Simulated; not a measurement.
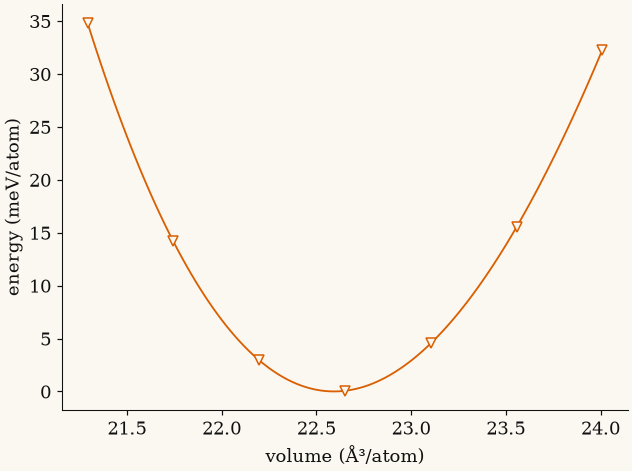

The plot gives the computed energy against volume for TePt, space group R-3m (No. 166).

Starting cell:
```
Pt Te
1.0
     1.98157    1.14406    6.66103
    -1.98157    1.14406    6.66103
     0.00000   -2.28812    6.66103
Pt Te
2 2
Direct
  0.12967 0.12967 0.12967
  0.87033 0.87033 0.87033
  0.40200 0.40200 0.40200
  0.59800 0.59800 0.59800
```

Method: plane-wave DFT, no spin polarisation; energies at scaled volumes of the given cell, shape and fractions fixed, counted from the fit's minimum, third-order Birch-Murnaghan fit. Level: PBEsol.

- k mesh: 8×8×8
- occupations: Fermi–Dirac
- smearing width: 0.05 eV
- potentials: built-in PAW
- wave cutoff: 420 eV
- density cutoff: 1680 eV

This calculation gives: equilibrium volume 22.59 Å³/atom and bulk modulus 132 GPa.

Now the level changes from PBEsol to r2SCAN. The second calculation uses wave cutoff 500.0 eV. How do these quantities change?

The equilibrium volume rises from 22.59 to 23.11 Å³/atom (+2.3 %) and the bulk modulus falls from 132 to 124 GPa (−6.1 %).

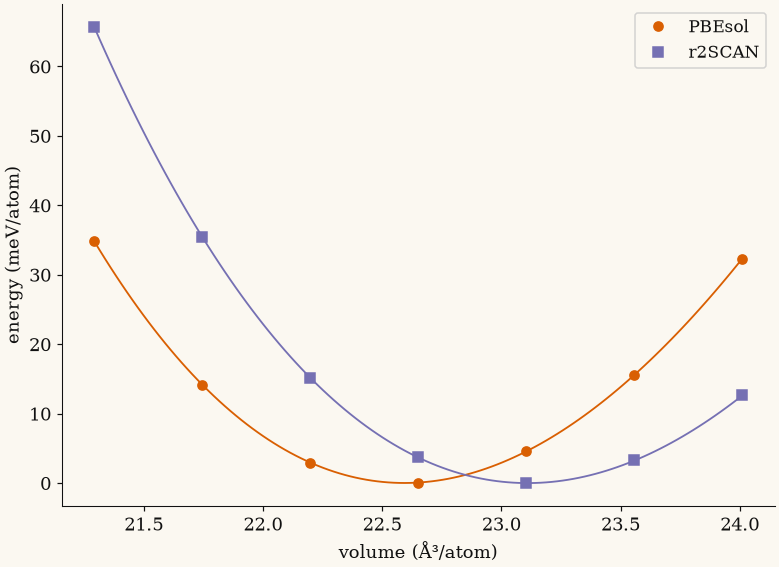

The two results together.

For both, limits of the calculation: spin-orbit coupling left out, heavy elements; the atomic fractions, and in a volume scan the shape, are frozen while scaling, which makes layered, chain and framework solids too stiff.

V0 and the bulk modulus come from third-order Birch–Murnaghan fits.

Wall-clock times with 4 atoms in the input: PBEsol single point (7 runs), 9.6 to 14 s each; r2SCAN single point (7 runs), 23 to 33 s each; PBEsol equation of state, 82 s; r2SCAN equation of state, 3.3 min. They ran on one thread of Intel Xeon at 2.3 GHz. This isn't a like-for-like benchmark. The hosts were shared with other jobs. The program was a development build.
